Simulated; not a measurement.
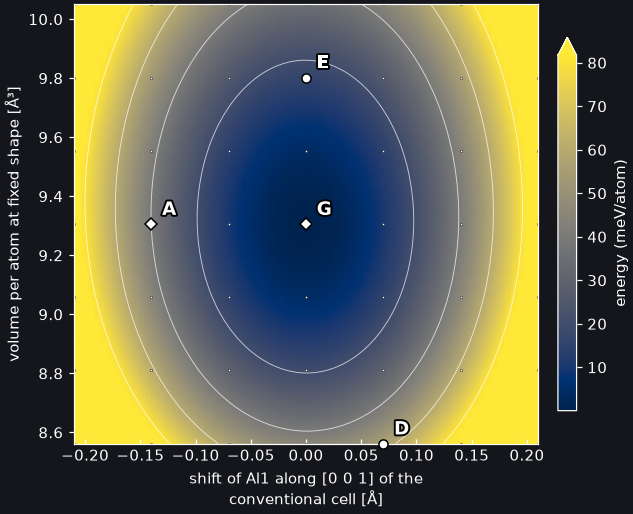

Al₂O₃ (R3m, No. 160; 5 atoms in the cell). The energy is mapped over a free internal coordinate and the cell. Coordinates scanned: (1) shift of Al1 along [0 0 1] of the conventional cell, Cartesian (0 0 −1), its symmetry partners moved as symmetry demands (measured in the relaxed cell); (2) volume per atom at fixed shape. Nothing is relaxed (all other coordinates fixed). The grid has 7 × 7 points. Points are written as (first, second). All energies are given in meV/atom relative to the lowest grid point. The calculation used an electronic-structure code, DFT PBE, scalar-relativistic, plane waves, PAW. Settings: cutoff 520 eV, k-mesh 9×9×9, gaussian smearing 0.05 eV, no spin polarisation.

Drawn: a smooth colour map with a few white contour lines, dots at the grid points, one colour for all values above the top of the scale, lettered points. Between grid points the surface is interpolated.

Question: Is E the lowest point of the computed grid?

Answer: No. E lies 16 meV/atom above the lowest grid point, which is at (0.00 Å, 9.306 Å³).

Question: What kind of point is each of A, G: minimum, saddle, maximum or slope?

Answer: A: on a slope; G: minimum. (In these two coordinates alone; a stationary point may lie a little off the grid point.)

Question: Rank the lettered points by energy, lowest first.

Answer: G (0 meV/atom), E (16 meV/atom), A (40 meV/atom), D (56 meV/atom).

PAW datasets: the set soft_1.

Run time: the run behind this (5 atoms in its input) took 8.1 min of wall time on one thread of Intel Xeon Platinum 8259CL (Skylake/Cascade Lake). Command: `dft run input.yaml --threads 1 --pin off --max-ram 2048MiB --backend cpu --events-out ev --progress --plain --runs-dir out`. The host was shared, and the program was a development build.
